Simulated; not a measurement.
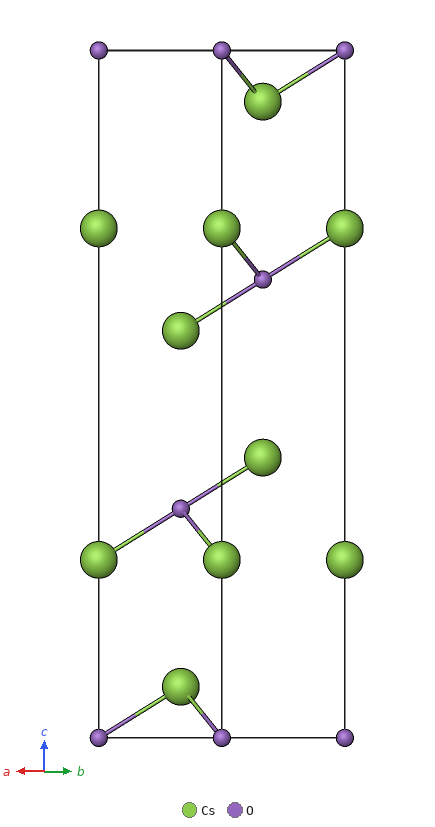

The structure above is drawn in ball-and-stick style and viewed along [110]. The frame is the conventional unit cell; atoms at its boundary are shown with their periodic copies.

Cell: a = 4.14 Å, b = 4.14 Å, c = 20.05 Å, α = 90.00°, β = 90.00°, γ = 120.00°.

The composition is Cs2O.

> Which of the Bravais lattices applies?

Rhombohedral (trigonal R) lattice; the crystal system is trigonal.

> What lies around Cs?

Each Cs has three O in a trigonal pyramidal arrangement at about 2.8 Å.

> In how many dimensions do the bonds extend?

The contacts within bonding distance build Cs2O layers parallel to (001).

The structure was taken from a structure as deposited in the Crystallography Open Database. It was relaxed at fixed volume with the program, DFT PBEsol, scalar-relativistic, plane waves, PAW.

A run of the PBEsol fixed-volume relaxation behind this (3 atoms in its input) took 22 s of wall time on 4 threads of Arm Neoverse V1, with a peak memory of 0.52 GiB. The host was shared, and the program was a development build.
